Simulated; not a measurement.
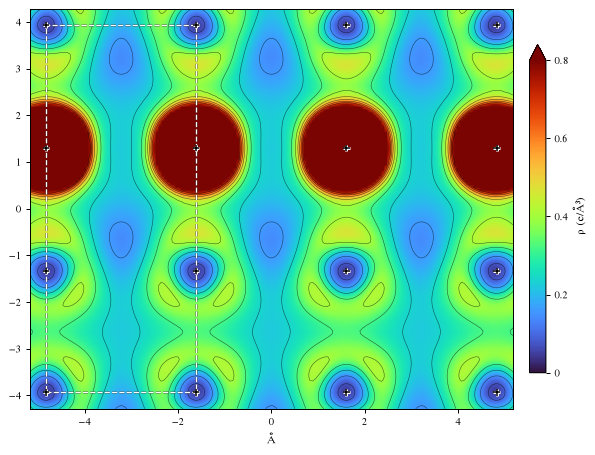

The valence charge density (pseudo) on a plane through atoms (crosses mark nuclei in the plane).

Level of theory: DFT PBE, scalar-relativistic, plane waves, PAW.

Candidates:
A. InSe, a = 4.00 Å, b = 4.00 Å, c = 51.20 Å, α = 90.00°, β = 90.00°, γ = 120.00°. 
B. Si₂Mo, a = 3.22 Å, b = 3.22 Å, c = 7.87 Å, α = 90.00°, β = 90.00°, γ = 90.00°. Space group I4/mmm; computed without spin polarisation.

Question: Which system is this?

Answer: Candidate B: Si₂Mo on the (010) plane of the conventional cell, which holds Si and Mo. Si–Mo (2.64 Å): ρ at the midpoint is about 0.39 e/Å³.

Time and hardware: of two timed runs behind this, the shorter needed 14 s of wall time and the longer 33 s, on 8 threads of AMD EPYC 7R43 (Zen 3) or Intel Xeon Platinum 8375C (Ice Lake). Shared hosts; development build.
